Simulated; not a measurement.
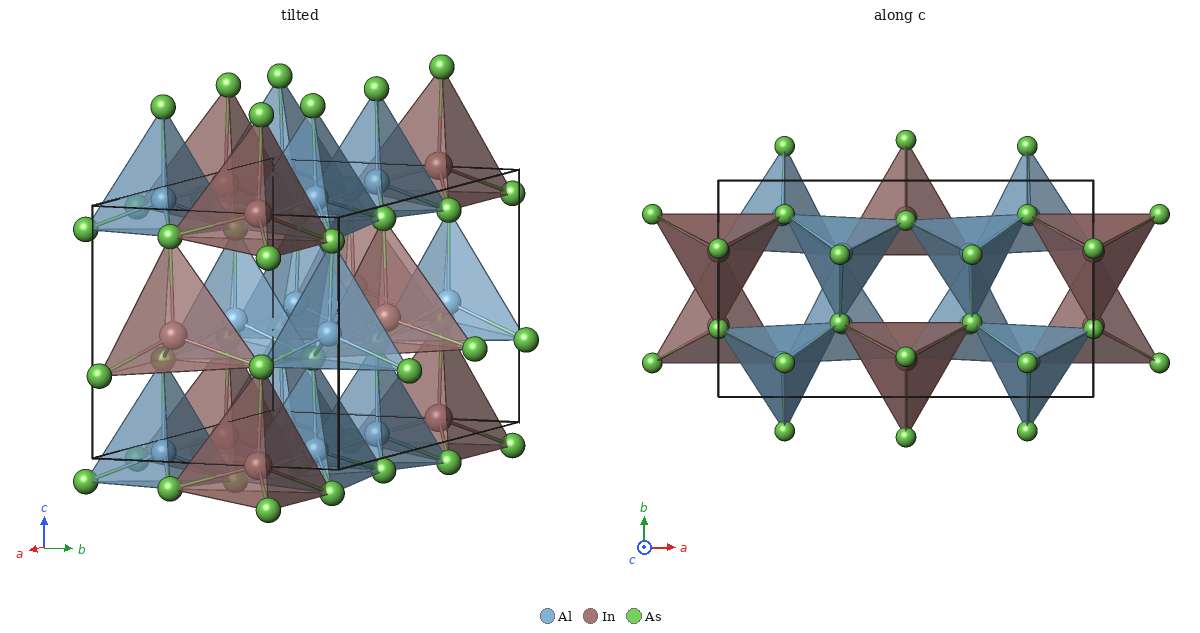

The figure gives a polyhedral picture of the atoms, viewed slightly off an axis and along the c axis. One conventional unit cell is framed, with atoms on its boundary repeated. Some atoms of the next cells are drawn as well.

Notes on the structure:

It has the composition Al2InAs3. Space group: Cmc2_1 (No. 36). Lattice: base-centred orthorhombic. In the cell are 8 Al, 4 In, 12 As, which makes 4 formula units. The polyhedra are AlAs4 tetrahedra and InAs4 tetrahedra; they share corners. About every Al there are four As in a tetrahedral arrangement. Each In atom has four As in a tetrahedral arrangement around it. As takes two kinds of site: 8b with three Al and one In in a distorted tetrahedral arrangement; 4a with two In and two Al in a distorted tetrahedral arrangement. The bonds build a three-dimensional framework.

The initial geometry was a structure listed in the Materials Project, with elements exchanged, so it need not be a known form of the compound. It is drawn as it came out of a relaxation with DFT PBE, scalar-relativistic, plane waves, PAW.

Run time: the PBE cell relaxation behind this (12 atoms in its input) needed 6.8 min on 2 threads of Arm Neoverse V1, with a peak memory of 1.2 GiB. Launch command: `dft run input.yaml --threads 2 --pin off --max-ram 5120MiB --backend cpu --events-out ev --progress --plain --runs-dir out`. The host was shared, and the program was a development build.
